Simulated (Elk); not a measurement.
Start from this file.

```
Gd Zn
1.0
     3.58385    0.00000    0.00000
     0.00000    3.58385    0.00000
     0.00000    0.00000    3.58385
Gd Zn
1 1
Direct
  0.00000 0.00000 0.00000
  0.50000 0.50000 0.50000
```

> What would you see if this were drawn?

Its composition is GdZn. It is primitive cubic, space group Pm-3m (No. 221). The arrangement is known as caesium chloride (CsCl, B2) type. Counting shared atoms by their share gives 1 Gd, 1 Zn, or 2 atoms. Gd is linked to eight Zn in a cubic arrangement at 3.10 Å. The neighbours of Zn are eight Gd in a cubic arrangement at 3.10 Å. The bonds build a three-dimensional framework.

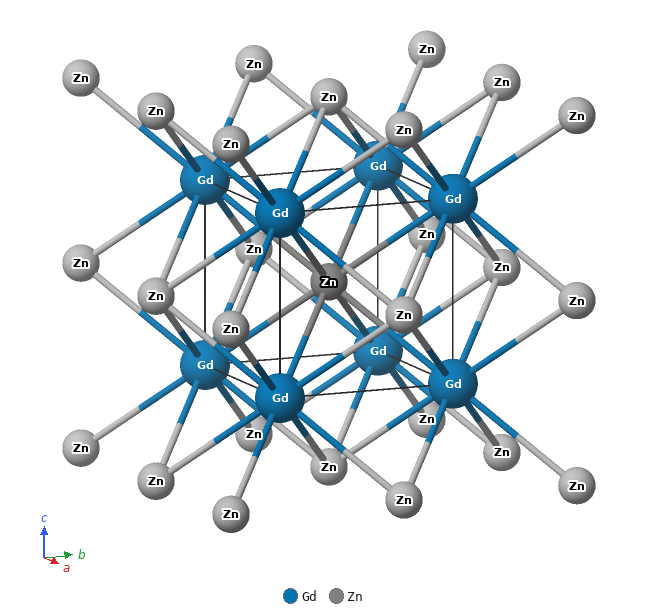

The structure above is drawn in ball-and-stick style and viewed slightly off an axis. Thin lines show the conventional unit cell, with boundary atoms drawn in all their periodic places. Atoms of adjacent cells appear where they bond to atoms in the box, in fainter colours.

The cell started as a structure listed in the Materials Project. Earlier steps of the study may have refined or changed the cell and positions. It was run through Elk as a DFT input.

The Elk run behind this (2 atoms in its input) needed 8.8 min of wall time on one thread (processor not recorded).
